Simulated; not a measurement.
# Calculations on HfCo

**1. Vibrations**

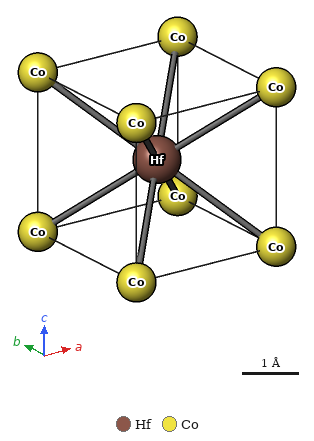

Phonons of solid HfCo at 0.98 times its rest volume, space group Pm-3m (No. 221), at the zone centre. The picture is a ball-and-stick view of the cell of the calculation, seen from a free direction.

Computed with DFT LDA, scalar-relativistic, plane waves, PAW.

Input file:
```yaml
crystal:
  lattice:
    - [3.0572235496, 0.0, 0.0]
    - [0.0, 3.0572235496, 0.0]
    - [0.0, 0.0, 3.0572235496]
  atoms:
    - { symbol: Hf, position: [0.5, 0.5, 0.5] }
    - { symbol: Co, position: [0.0, 0.0, 0.0] }
basis:
  ecutwfc: 420
kpoints:
  mp_grid: { grid: [14, 14, 14] }
hamiltonian:
  xc: lda
scf:
  occupations: { method: fermi_dirac, width: 0.15 }
output:
  eigenvalues: true
phonons:
  method: dfpt
  eigenvectors: true
```

Command:
```bash
dft run input.yaml --threads 1 --pin off --max-ram 3072MiB --backend cpu --events-out ev --progress --plain --runs-dir out
```

The frequencies depend somewhat on the k-mesh and the smearing.

> Give the spectrum at this point.

The calculation's cell holds 2 atoms, so there are 3 optical modes, in 1 level. The optical modes span T₁u. No level is unstable.

```
level  symmetry  frequency (cm⁻¹)         activity
    1       T₁u               183  infrared-active
```

In this calculation the crystal has no gap, so free carriers would screen its infrared response.

The modes drawn as arrows (one member of each degenerate set):

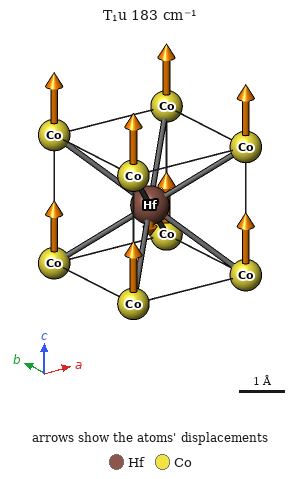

Limits of the set-up: an element that often carries a moment was run without spin polarisation.

**2. Vibrations**

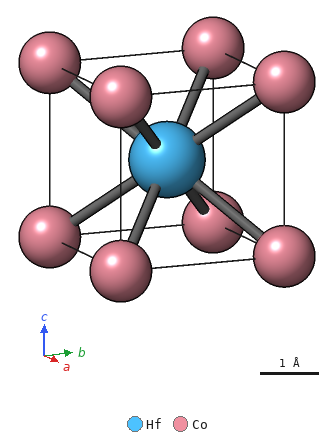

Lattice vibrations of a crystal of HfCo at 1.02 times its rest volume, space group Pm-3m (No. 221), at the zone centre. A ball-and-stick model of the cell of the calculation, seen slightly off an axis.

These are results of an electronic-structure code, DFT LDA, scalar-relativistic, plane waves, PAW, not measurements. Settings: plane-wave cutoff 420 eV; k-point mesh 14 × 14 × 14; occupations fermi dirac; smearing width 0.15 eV; no spin polarisation.

The frequencies depend somewhat on the k-mesh and the smearing.

Question: List the optical modes.

Answer: The calculation's cell holds 2 atoms, so there are 3 optical modes, in 1 level. The optical modes span T₁u. No level is unstable.

```csv
level,symmetry,frequency (cm⁻¹),activity
1,T₁u,165,infrared-active
```

In this calculation the crystal has no gap, so free carriers would screen its infrared response.

The modes drawn as arrows (one member of each degenerate set):

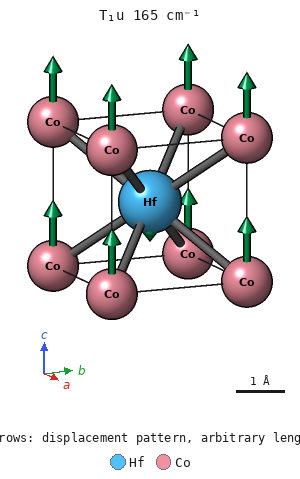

Limits of the set-up: an element that often carries a moment was run without spin polarisation.

**3. One mode**

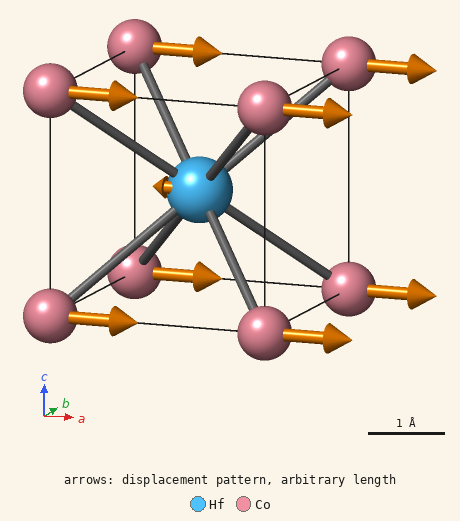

One vibrational mode of solid HfCo relaxed at 8 GPa at the zone centre. The orange arrows are the displacements of the atoms (eigenvector over the root of the mass), of arbitrary overall length and sign. A ball-and-stick model of the cell of the calculation, seen slightly off an axis.

Method: DFT LDA, scalar-relativistic, plane waves, PAW. Settings: plane-wave cutoff 420 eV; k-point mesh 14 × 14 × 14; occupations fermi dirac; smearing width 0.15 eV; target pressure 8 GPa; no spin polarisation.

The frequencies depend somewhat on the k-mesh and the smearing.

### Describe the mode and give its frequency.

This is the T₁u mode (triply degenerate; one member of the set is drawn) at 191 cm⁻¹, the only optical level, infrared-active by symmetry. The Co sublattice moves against the Hf sublattice, along a; the kinetic energy is shared as Co 75 %, Hf 25 %. In this calculation the crystal has no gap, so free carriers would screen its infrared response.

Limits of the set-up: an element that often carries a moment was run without spin polarisation.

**4. Softest mode**

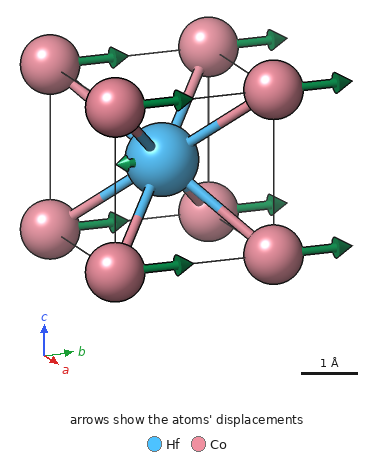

The lowest optical mode of a crystal of HfCo, space group Pm-3m (No. 221), at the zone centre. The green arrows give the relative displacements of the atoms. Style: ball-and-stick. Shown: the cell of the calculation, slightly off an axis.

Computed with an electronic-structure code, DFT LDA, scalar-relativistic, plane waves, PAW.

The input:
```yaml
crystal:
  lattice:
    - [3.0778810921, 0.0, 0.0]
    - [0.0, 3.0778810921, 0.0]
    - [0.0, 0.0, 3.0778810921]
  atoms:
    - { symbol: Hf, position: [0.5, 0.5, 0.5] }
    - { symbol: Co, position: [0.0, 0.0, 0.0] }
basis:
  ecutwfc: 420
kpoints:
  mp_grid: { grid: [14, 14, 14] }
hamiltonian:
  xc: lda
scf:
  occupations: { method: fermi_dirac, width: 0.15 }
output:
  eigenvalues: true
phonons:
  method: dfpt
  eigenvectors: true
```

Run as
```bash
dft run input.yaml --threads 1 --pin off --max-ram 3072MiB --backend cpu --events-out ev --progress --plain --runs-dir out
```

The frequencies depend somewhat on the k-mesh and the smearing.

Is the structure stable against all modes at this point?

Yes: this softest mode has a real frequency, and so have all others here. That speaks for this wave vector alone: the rest of the zone isn't judged here. This is the T₁u mode (triply degenerate; one member of the set is drawn) at 21.6 meV, the only optical level, infrared-active by symmetry. The Co sublattice moves against the Hf sublattice, along b; the kinetic energy is shared as Co 75 %, Hf 25 %. In this calculation the crystal has no gap, so free carriers would screen its infrared response.

Limits of the set-up: an element that often carries a moment was run without spin polarisation.

Timing: 4 timed runs behind this (LDA phonon) took 62 to 65 s of wall time each, on one thread of Arm Neoverse V2. The hosts were shared, so the times are rough. The program was a development build.
